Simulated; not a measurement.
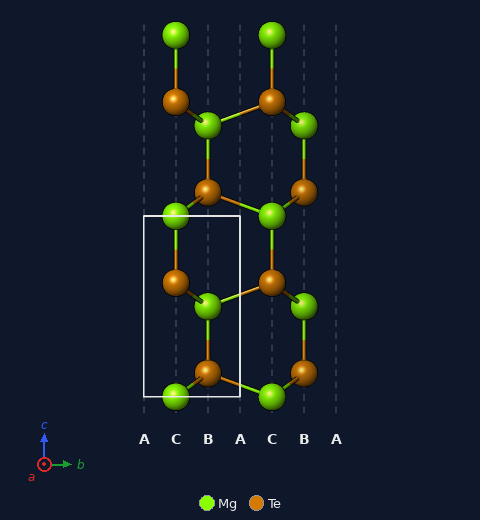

Projection along an edge of the hexagonal mesh, stacking direction c upwards. The dashed lines mark the three columns A (0, 0), B (1/3, 2/3) and C (2/3, 1/3). The sequence starts with the first layer at or above the cell's origin.

System MgTe (space group P6_3mc, No. 186); source of the atomic positions: a calculation's input that goes back to an entry of the Crystallography Open Database (an earlier step may have relaxed or displaced it).

List the layers of one repeat.

Mg(C) – Te(B) – Mg(B) – Te(C) (four layers in 7.39 Å).

How are the Te layers alone stacked?

Te layers alone: BC, the hexagonal close-packed type.

Which positions between or in the Te layers do the other atoms fill?

Mg: two tetrahedral sites (per hexagonal cell).

What short polytype symbol fits?

Polytype symbol 2H, the symbol of a tetrahedral polytype (number of double layers in the repeat and lattice).

Heights of the layers:

| layer | atoms (column) | height (Å) | to next (Å) |
| --- | --- | --- | --- |
| 1 | Mg(C) | 0.00 | 0.96 |
| 2 | Te(B) | 0.96 | 2.74 |
| 3 | Mg(B) | 3.70 | 0.96 |
| 4 | Te(C) | 4.66 | 2.74 |

Timing: the PBE single point behind this (16 atoms in its input) took 5.4 s of wall time on 4 threads (processor not recorded). The command was `dft run input.yaml --threads 4 --pin off --max-ram 5120MiB --backend cpu --events-out ev --progress --plain --runs-dir out`. The program was a development build.
